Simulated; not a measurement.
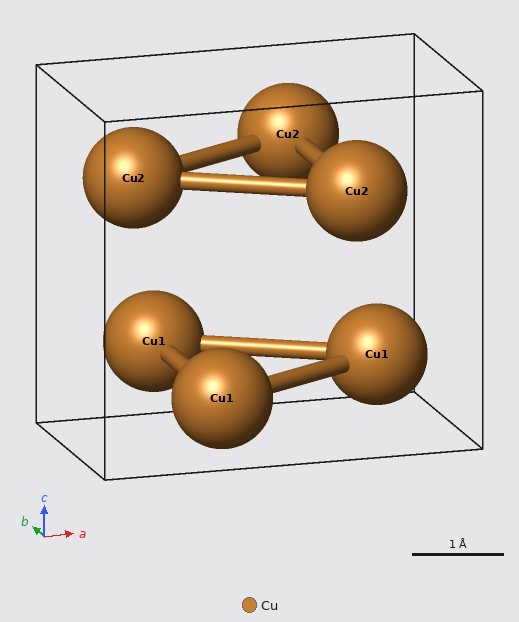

Fig. 1: The input geometry of the first run (ball-and-stick view of the cell 2 times as large as that of the calculation, set on its symmetry axes, seen slightly off an axis; atoms are numbered from 1 in the order of the input). An atom can appear more than once, as a periodic image.

# Cu: one change and its effect

System: Cu (C2/m, 2 atoms in the cell).
Method of the first run: DFT PBEsol, scalar-relativistic, plane waves, PAW, no spin polarisation.

The structure derives from a Materials Project entry. Text and figures count atoms from 1; the logs count them from 0 in places.

## Input file, the first run
```yaml
crystal:
  lattice:
    - [2.5340966698, 0.0, 0.0]
    - [-1.2670483349, 2.1945920917, 0.0]
    - [0.0, 0.0, 4.112571]
  atoms:
    - { symbol: Cu, position: [0.3105500561, 0.6211001122, 0.2013686207] }
    - { symbol: Cu, position: [0.6666666667, 0.3333333333, 0.75] }
basis:
  ecutwfc: 420
kpoints:
  mp_grid: { grid: [24, 24, 12] }
hamiltonian:
  xc: pbesol
scf:
  occupations: { method: gaussian, width: 0.15 }
output:
  forces: true
  stress: true
  eigenvalues: true
  write_density: true
  write_potential: true
  elf: true
  volumetric_format: npy
```

Command:
```bash
dft run input.yaml --threads 1 --pin off --max-ram 2560MiB --backend cpu --events-out ev --progress --plain --runs-dir out
```

Hardware: 1 thread of Intel Xeon @ 2.50GHz (Skylake/Cascade Lake), 189 GiB of memory available, shared host.

## Output, shortened to warnings, some set-up lines, iterations and results (the first run)
```
Basis set: ecut = 420 eV, 451 PW (Γ), exchange–correlation on 36×36×60 points (8 copies of the dense FFT grid, shifted against one another)
Symmetry: 4 space group operations
k-points: 1814 of 6912
Initial density: superposition of atomic densities (neutral atoms: chi_scale 0, normalization atom), corrected by the library's trained network
[...]
SCF iter   1: F=—  HF=-13177.370160 eV  |F-HF|=—  |Δ(HF+E_count)|=         —  Δρ=2.12e-2  dr2=5.30e-2  ethr=1.77e-3  ⟨swp⟩=4.9  Hψ=152834  notcnv=0
SCF iter   2: F=—  HF=-13177.358896 eV  |F-HF|=—  |Δ(HF+E_count)|=   1.13e-2  Δρ=5.03e-3  dr2=3.32e-3  ethr=1.40e-4  ⟨swp⟩=2.5  Hψ=75674  notcnv=0  defer=30
SCF iter   3: F=—  HF=-13177.358201 eV  |F-HF|=—  |Δ(HF+E_count)|=   6.95e-4  Δρ=1.35e-3  dr2=2.41e-4  ethr=8.73e-6  ⟨swp⟩=1.1  Hψ=41683  notcnv=0  defer=30
SCF iter   4: F=—  HF=-13177.358120 eV  |F-HF|=—  |Δ(HF+E_count)|=   8.08e-5  Δρ=2.16e-4  dr2=3.44e-5  ethr=6.35e-7  ⟨swp⟩=2.0  Hψ=59504  notcnv=0  defer=30
SCF iter   5: F=—  HF=-13177.358109 eV  |F-HF|=—  |Δ(HF+E_count)|=   1.09e-5  Δρ=5.86e-5  dr2=1.73e-7  ethr=9.04e-8  ⟨swp⟩=2.0  Hψ=59352  notcnv=0  defer=30
SCF iter   6: F=-13177.358110 eV  HF=-13177.358110 eV  |F-HF|=8.64e-9  |Δ(HF+E_count)|=   5.40e-7  Δρ=8.12e-6  dr2=5.79e-9  ethr=2.63e-10  ⟨swp⟩=9.4  Hψ=307291  notcnv=0
SCF 1 converged in 6 iterations: F = -13177.358110 eV  dr2 = 5.79e-9
  Residual-converged pass: ⟨swp⟩=1.0  Hψ=48996  notcnv=0  max |occ|·‖R‖ = 7.1e-9 eV (tolerance 1.0e-8 eV)  dr2=5.79e-9  dr2_onsite=2.87e-8  max |Δocc| = 4.9e-11
SCF converged after 6 iterations
Free energy (F): -13177.358110 eV
Harris-Foulkes:  -13177.358110 eV  (|F-HF|=8.64e-9)
Internal energy: -13177.351655 eV  (E = F + TS)
E sigma→0 (E₀):  -13177.354883 eV
Entropy (-TS):   -0.006455 eV (-3.227 meV/atom)
Fermi energy:    17.270180 eV
--- Per-component energies (eV) ---
  E_band       = -699.980350
  E_kinetic    = 601.618225
  E_local      = -8084.683633  (includes V_loc(G=0)·N_el)
  E_nonlocal   = 782.842322
  E_hartree    = 3564.855907
  E_xc         = -178.817292
  E_vxc        = -231.797944  (∫ρ·V_xc dr)
  E_paw        = -3252.063432  (= ΣΔE_a)
  E_vpaw       = -897.673172  (= ΣTr[D̂ρ^β])
  E_aug_tail   = 0.000490  (compensation charges beyond the density's cutoff)
  E_ewald      = -6611.516649
  E_core_change = 0.412404  (= ΣΔE_core)
  E_smearing   = -0.006455  (= −TS)
  E_closure    = -0.000000  (closes the sum)
  Σ components = -13177.358110   (vs F -13177.358110, Δ=0.00e0)
--- Forces (eV/Å), atoms counted from 1 ---
  atom   1  Cu     0.00000000     0.17570399     1.71263100
  atom   2  Cu     0.00000000    -0.17570399    -1.71263100
  max |Σ_I F_I| component: 0.00e0 eV/Å
--- Stress (GPa, compression-positive) ---
        2.898546       0.000000       0.000000
        0.000000      -0.849381       1.524831
        0.000000       1.524830       7.236078
  P = ⅓ Tr σ = 3.0951 GPa (30.951 kbar)
```

The second run used a changed input.

## The two runs side by side

| quantity | the first run | the second run |
| --- | --- | --- |
| outcome | converged | converged |
| free energy per atom (eV) | −6588.6791 | −6588.7453 |
| energy per atom, smearing taken to zero (eV) | −6588.6774 | −6588.7437 |
| gap on the mesh (eV) | 0.00 | 0.00 |
| pressure (GPa) | 3.10 | −0.48 |
| largest force (eV/Å) | 1.722 | 0.800 |
| SCF iterations | 6 | 6 |
| irreducible k-points | 1814 | 667 |
| plane waves at Γ | 451 | 451 |
| wall time (shared host) | 2.1 min | 47 s |

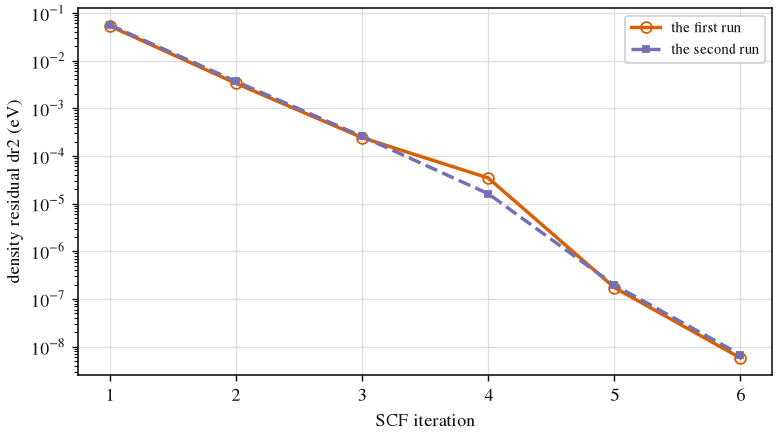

Fig. 2: Convergence of the two runs: density residual dr2 against the SCF iteration. The first run takes 6 iterations in all, and the second run takes 6.

What was changed in the input?

The change (lines with − go, lines with + come):
```diff
-    - { symbol: Cu, position: [0.3105500561, 0.6211001122, 0.2013686207] }
+    - { symbol: Cu, position: [0.3333333333, 0.6666666667, 0.2256843104] }
```

With the same functional and potentials, the second run lies 66.3 meV per atom lower. The pressure goes from 3.10 to −0.48 GPa. The largest force goes from 1.722 to 0.800 eV/Å. The number of SCF iterations is the same. The irreducible k-points go from 1814 to 667. On the same kind of shared host the second run took about 0.37 times as long.

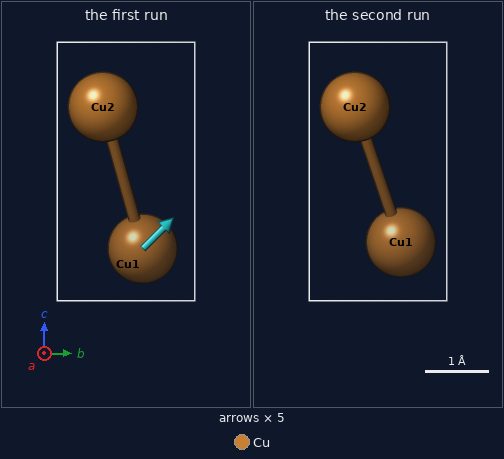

Fig. 3: The two input geometries at one scale (ball-and-stick view of the cell of the calculation, along the a axis). The teal arrows on the first give the shifts of the atoms relative to the cell, magnified 5 times. Cu1 moves most: 0.14 Å. The lattice vectors keep their values. Among the contacts that change: Cu1–Cu2 2.745 → 2.606 Å.

## Output, shortened to warnings, some set-up lines, iterations and results (the second run)
```
Basis set: ecut = 420 eV, 451 PW (Γ), exchange–correlation on 36×36×60 points (8 copies of the dense FFT grid, shifted against one another)
Symmetry: 12 space group operations
k-points: 667 of 6912
Initial density: superposition of atomic densities (neutral atoms: chi_scale 0, normalization atom), corrected by the library's trained network
[...]
SCF iter   1: F=—  HF=-13177.503199 eV  |F-HF|=—  |Δ(HF+E_count)|=         —  Δρ=2.17e-2  dr2=5.56e-2  ethr=1.77e-3  ⟨swp⟩=4.8  Hψ=56048  notcnv=0
SCF iter   2: F=—  HF=-13177.491453 eV  |F-HF|=—  |Δ(HF+E_count)|=   1.17e-2  Δρ=5.27e-3  dr2=3.65e-3  ethr=1.46e-4  ⟨swp⟩=2.6  Hψ=27957  notcnv=0  defer=15
SCF iter   3: F=—  HF=-13177.490725 eV  |F-HF|=—  |Δ(HF+E_count)|=   7.28e-4  Δρ=1.40e-3  dr2=2.56e-4  ethr=9.60e-6  ⟨swp⟩=1.1  Hψ=15305  notcnv=0  defer=15
SCF iter   4: F=—  HF=-13177.490641 eV  |F-HF|=—  |Δ(HF+E_count)|=   8.39e-5  Δρ=1.54e-4  dr2=1.61e-5  ethr=6.73e-7  ⟨swp⟩=2.4  Hψ=21353  notcnv=0  defer=15
SCF iter   5: F=—  HF=-13177.490633 eV  |F-HF|=—  |Δ(HF+E_count)|=   8.43e-6  Δρ=5.84e-5  dr2=1.96e-7  ethr=4.23e-8  ⟨swp⟩=2.0  Hψ=21931  notcnv=0  defer=15
SCF iter   6: F=-13177.490633 eV  HF=-13177.490633 eV  |F-HF|=1.32e-8  |Δ(HF+E_count)|=   4.96e-7  Δρ=1.01e-5  dr2=6.80e-9  ethr=2.63e-10  ⟨swp⟩=9.3  Hψ=110012  notcnv=0
SCF 1 converged in 6 iterations: F = -13177.490633 eV  dr2 = 6.80e-9
SCF converged after 6 iterations
Free energy (F): -13177.490633 eV
Harris-Foulkes:  -13177.490633 eV  (|F-HF|=1.32e-8)
Internal energy: -13177.484129 eV  (E = F + TS)
E sigma→0 (E₀):  -13177.487381 eV
Entropy (-TS):   -0.006504 eV (-3.252 meV/atom)
Fermi energy:    17.261809 eV
--- Per-component energies (eV) ---
  E_band       = -699.161520
  E_kinetic    = 601.149246
  E_local      = -8006.327985  (includes V_loc(G=0)·N_el)
  E_nonlocal   = 782.493821
  E_hartree    = 3526.271355
  E_xc         = -178.649729
  E_vxc        = -231.574739  (∫ρ·V_xc dr)
  E_paw        = -3251.925965  (= ΣΔE_a)
  E_vpaw       = -897.450541  (= ΣTr[D̂ρ^β])
  E_aug_tail   = 0.000513  (compensation charges beyond the density's cutoff)
  E_ewald      = -6650.907790
  E_core_change = 0.412404  (= ΣΔE_core)
  E_smearing   = -0.006504  (= −TS)
  E_closure    = -0.000000  (closes the sum)
  Σ components = -13177.490633   (vs F -13177.490633, Δ=0.00e0)
--- Forces (eV/Å), atoms counted from 1 ---
  atom   1  Cu     0.00000000     0.00000000     0.79972350
  atom   2  Cu    -0.00000000    -0.00000000    -0.79972350
  max |Σ_I F_I| component: 0.00e0 eV/Å
--- Stress (GPa, compression-positive) ---
       -1.441893      -0.000000      -0.000000
       -0.000000      -1.441893       0.000000
       -0.000000       0.000000       1.451758
  P = ⅓ Tr σ = -0.4773 GPa (-4.773 kbar)
```
